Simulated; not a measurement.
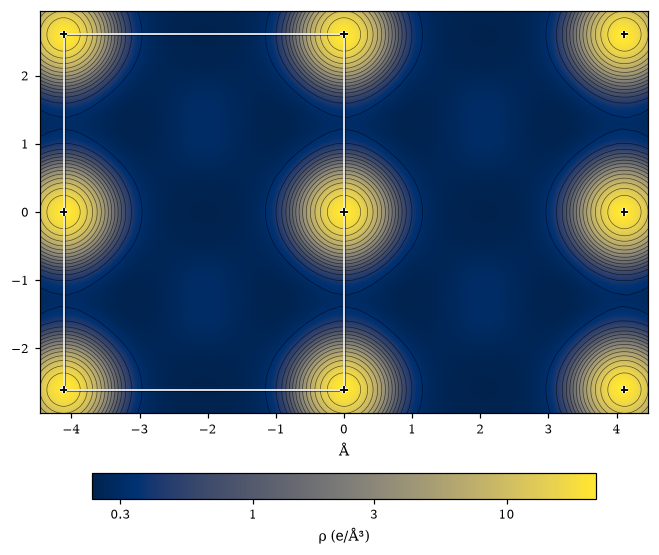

The valence electron density on a plane through atoms (crosses mark nuclei in the plane).

These are results of Kohn-Sham DFT of a periodic cell, PBE, built-in PAW, not measurements.

Candidates:
A. Cu, a = 2.57 Å, b = 2.57 Å, c = 4.18 Å, α = 90.00°, β = 90.00°, γ = 120.00°. Space group P6₃/mmc; a cell that goes back to a database of computed crystals (as listed there, or changed since), not necessarily the ambient phase.
B. TaRu, a = 3.19 Å, b = 3.19 Å, c = 3.19 Å, α = 90.00°, β = 90.00°, γ = 90.00°. Space group Pm-3m; computed pressure about −3 GPa in this cell.
C. Cr, a = 2.97 Å, b = 4.11 Å, c = 4.28 Å, α = 90.00°, β = 90.00°, γ = 90.00°. Space group Fmmm; a cell that goes back to a database of computed crystals (as listed there, or changed since), not necessarily the ambient phase; computed pressure about −24 GPa in this cell; the program warned that a starting moment wasn't kept; spin-polarised, but the moments vanished.

Which system is this?

Answer. Candidate C: Cr on the (101) plane of the conventional cell, which holds Cr. Cr–Cr (2.61 Å): ρ at the midpoint is about 0.3 e/Å³.

Wall time of the runs: PBE single point (2 runs), 1.1 to 4.5 s each; PBE cell relaxation (2 atoms), 7.2 s. They ran on 2 threads of Arm Neoverse V1. Launch command: `dft run input.yaml --threads 2 --pin off --max-ram 5632MiB --backend cpu --events-out ev --progress --plain --runs-dir out`. This isn't a like-for-like benchmark. The hosts were shared, and the program was a development build.
